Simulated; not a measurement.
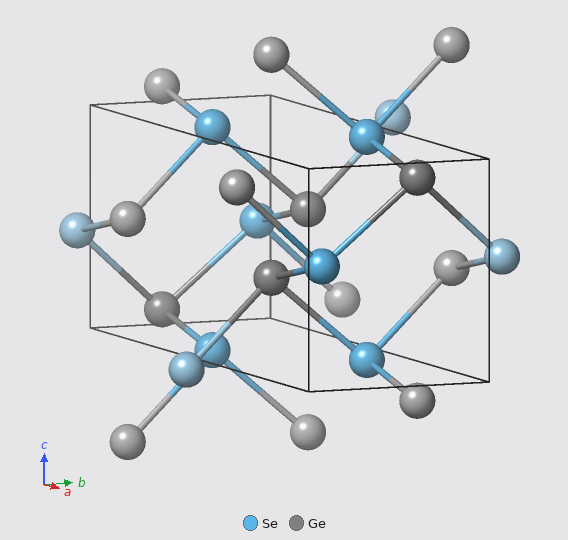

Crystal structure, ball-and-stick style, seen slightly off an axis. One simulation cell is outlined, and atoms on its boundary appear in each equivalent place. Bonded atoms from the next cells complete the picture, in fainter colours.

Electronic-structure method: DFT, PAW plane waves, r2SCAN. Parameters: E_cut = 500 eV, k-point mesh 2×6×6, Fermi-Dirac smearing of 0.1 eV, no spin polarisation.

> Predict the Bader charges.

Ge +0.69 e; Se -0.69 e.

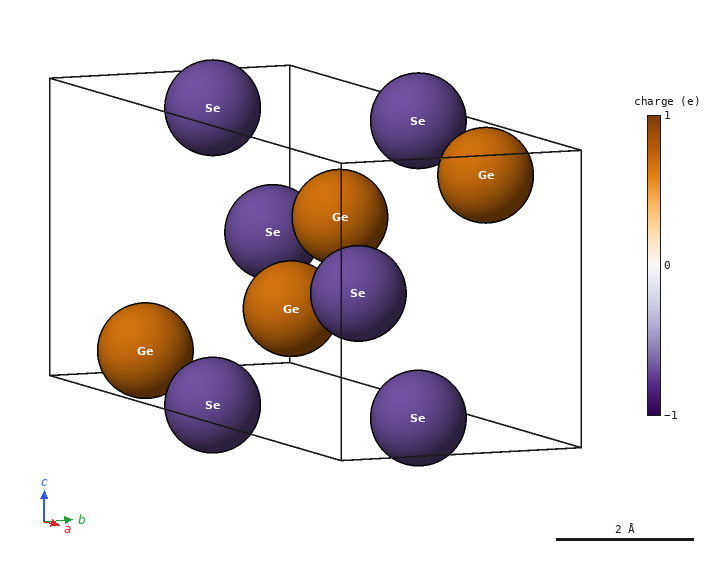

The atoms coloured by those charges.

Starting structure: a structure as deposited in the Crystallography Open Database, scaled to 99.2 % of the listed volume. The atoms were relaxed in a fixed cell with DFT, PAW plane waves, r2SCAN.

Time and hardware: the run behind this (8 atoms in its input) needed 2.8 min of wall time on 2 threads of Arm Neoverse V2, with a peak memory of 1.2 GiB. The host was shared with other jobs. The program was a development build.
